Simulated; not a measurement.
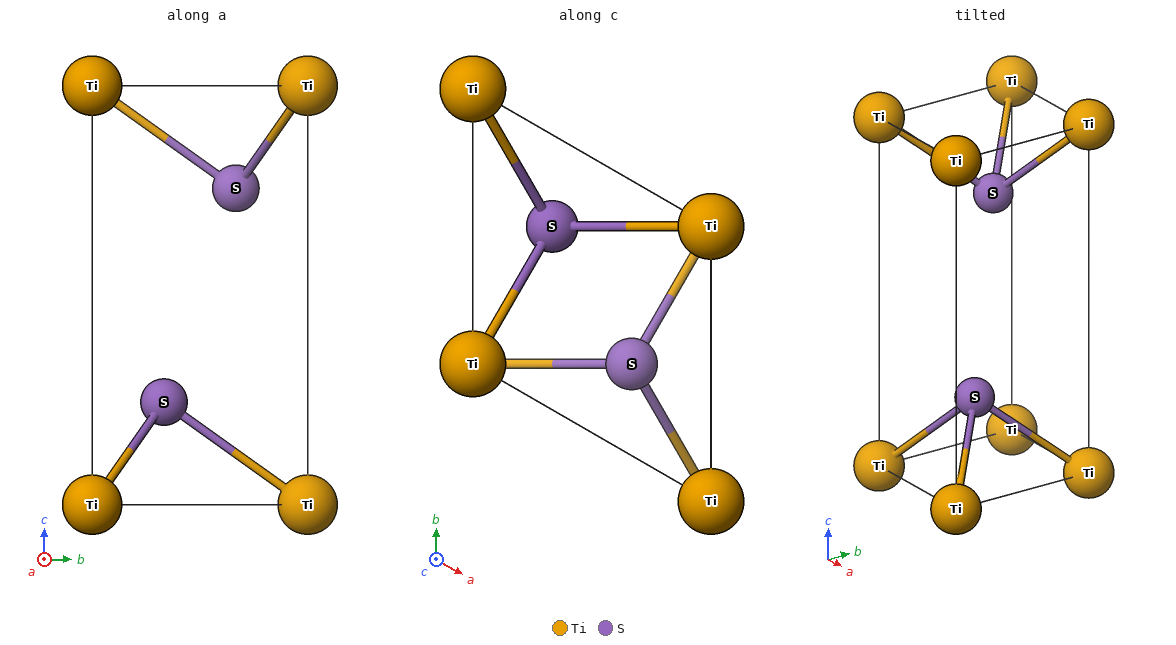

Shown here is a ball-and-stick view of the crystal, taken along the a axis, along the c axis and slightly off an axis. Thin lines show the conventional unit cell, with boundary atoms drawn in all their periodic places.

Cell parameters: a = 3.411 Å, b = 3.411 Å, c = 5.742 Å, α = 90.00°, β = 90.00°, γ = 120.00°.

### What composition does the cell have?

TiS₂. The cell holds 1 Ti, 2 S, counting shared atoms by their share.

### What space-group symmetry does the structure have?

P-3m1 (No. 164), with Ti on 1a and S on 2d.

### Structure type?

Cadmium iodide (CdI₂, 1T) type.

### What does the coordination shell of S look like?

Three Ti in a trigonal pyramidal arrangement at about 2.4 Å.

### What extended units do the bonds make?

The contacts within bonding distance build TiS2 layers parallel to (001).

It goes back to a structure based on an entry of the Crystallography Open Database. Earlier steps of the study may have refined or changed the cell and positions. The program was used for an electronic-structure calculation on it.

Cost: the HSE06 single point behind this (3 atoms in its input) took 52 s on 4 threads of Arm Neoverse V1, with a peak memory of 1.8 GiB. Command: `dft run input.yaml --threads 4 --pin off --max-ram 4608MiB --backend cpu --events-out ev --progress --plain --runs-dir out`. The host was shared, and the program was a development build.
